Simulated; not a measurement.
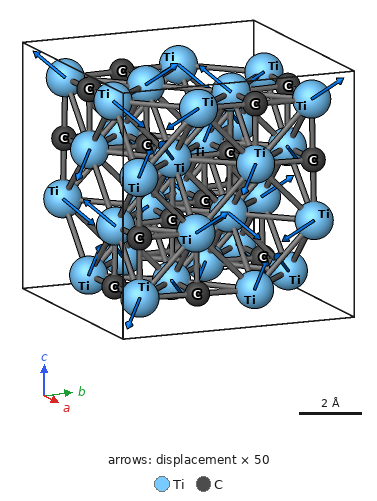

A relaxation of solid Ti2C (set up in Fd-3m). The starting structure is drawn; blue arrows show the displacements, 50 times their true length.

Style: ball-and-stick. Shown: the conventional cell (4 times the calculation's cell), slightly off an axis. Lengths and directions refer to the drawn axes.

These are results of an electronic-structure code, DFT PBEsol, scalar-relativistic, plane waves, PAW; settings changed, not measurements.

Input file:
```yaml
crystal:
  lattice:
    - [0.0, 4.0901548382, 4.0901548382]
    - [4.0901548382, 0.0, 4.0901548382]
    - [4.0901548382, 4.0901548382, 0.0]
  atoms:
    - { symbol: Ti, position: [0.863719295, 0.378760235, 0.378760235] }
    - { symbol: Ti, position: [0.378760235, 0.378760235, 0.378760235] }
    - { symbol: Ti, position: [0.378760235, 0.378760235, 0.863719295] }
    - { symbol: Ti, position: [0.871239765, 0.386280705, 0.871239765] }
    - { symbol: Ti, position: [0.871239765, 0.871239765, 0.871239765] }
    - { symbol: Ti, position: [0.386280705, 0.871239765, 0.871239765] }
    - { symbol: Ti, position: [0.871239765, 0.871239765, 0.386280705] }
    - { symbol: Ti, position: [0.378760235, 0.863719295, 0.378760235] }
    - { symbol: C, position: [0.625, 0.625, 0.625] }
    - { symbol: C, position: [0.125, 0.625, 0.625] }
    - { symbol: C, position: [0.625, 0.625, 0.125] }
    - { symbol: C, position: [0.625, 0.125, 0.625] }
basis:
  ecutwfc: 420
kpoints:
  mp_grid: { grid: [8, 8, 8] }
hamiltonian:
  xc: pbesol
scf:
  occupations: { method: gaussian, width: 0.1 }
  lower_state_search: "off"
output:
  forces: true
  eigenvalues: true
  stress: true
relax:
  adjacent_minimum: "off"
  f_tol: 0.008
  max_steps: 50
  cell: { stress_tol: 0.08, p_target: 25.0 }
```

Launched with:
```bash
dft run input.yaml --threads 2 --pin off --max-ram 5120MiB --backend cpu --events-out ev --progress --plain --runs-dir out
```

Question: What did the optimiser do to the structure, and how much energy did it gain?

Answer: After 3 accepted moves (4 points after the start) the energy has fallen by 12.6 meV per atom. With the target pressure of 25 GPa, the enthalpy E + pV changes by −7.5 meV per atom. Largest force component: 0.46 eV/Å at the start, 0.0057 eV/Å at the end. The pressure goes from 29.15 to 24.94 GPa. The SCF was repeated once at an unchanged geometry on a basis and grid sized afresh for the cell, which shifted the energy by less than 0.05 meV per atom at most. The largest moves relative to the cell, 0.028 Å, are those of 8 atoms (Ti1, Ti2, Ti3, Ti4 and others). Ti5 goes along [1 1 1]. C stays in place. Cell: a = b = c 8.180 → 8.188 Å (+0.1 %). Volume +0.3 %. Some distances before and after: Ti1–Ti2 2.805 → 2.854 Å, Ti1–Ti2 (another image) 2.979 → 2.936 Å, Ti1–C11 2.015 → 2.033 Å. The space group stays Fd-3m (No. 227). The run took 2.2 min on 2 threads of Intel(R) Xeon(R) Processor @ 2.50GHz (Skylake/Cascade Lake) (shared host), peak memory 0.62 GiB.
